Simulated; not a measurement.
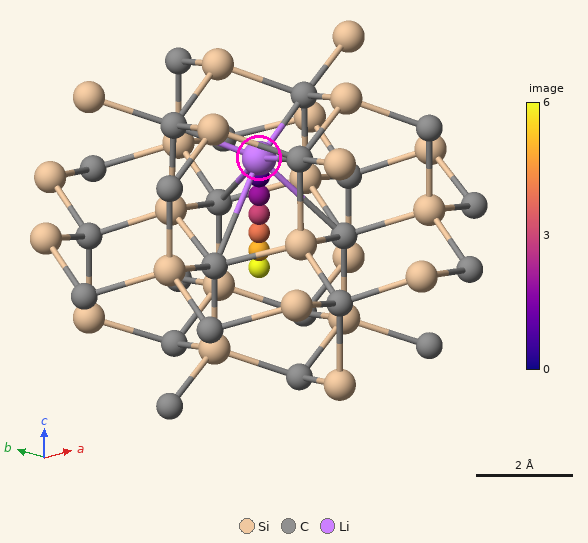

A search for the minimum-energy path of a defect cell of composition LiSi16C16 (33 atoms in the cell) by the nudged elastic band. Images are numbered from 0 (start) to 6 (end). The start is drawn whole; smaller spheres mark the moving atoms (Li) in the later images, joined by lines and coloured by the number of the image. The picture is a ball-and-stick view of the atoms within 4.9 Å of the middle of the path, seen from a free direction. The moving atom is ringed, with any periodic copies. Bonds to atoms that aren't drawn are left out.

Computed with DFT PBE, scalar-relativistic, plane waves, PAW. Settings: plane-wave cutoff 420 eV; k-point mesh 2 × 2 × 2; Gaussian smearing 0.02 eV; 5 movable images; climbing image.

What moves, how far, and at what cost in energy?

Answer. The Li atom travels furthest, 2.54 Å from end to end, along −c, on a straight line. At the highest image its nearest neighbour (C) is 1.85 Å away, against 1.94 Å at the start, and the surrounding atoms stand up to 0.12 Å off the mean of their end positions. The barrier is about 1.82 eV in both directions, with image 3 at the top; the ends have the same energy. The band converged in 5 iterations. The largest component of the band force went from 4.5 to 0.033 eV/Å. The climbing image converged on the top of the path. Its curvatures weren't checked.

Limits of the set-up: the k-point mesh may be coarse for a cell with partly filled bands; the periodic images lie only 6.2 Å apart, so the values are limited by the cell's size.

Time and hardware: a run of the PBE path search behind this (33 atoms in its input) took 1.9 min on 4 threads of AMD EPYC 7B13 (Zen 3), with a peak memory of 2.1 GiB. Launch command: `dft run input.yaml --threads 4 --pin off --max-ram 8192MiB --backend cpu --events-out ev --progress --plain --runs-dir out`. The host was shared, and the program was a development build.
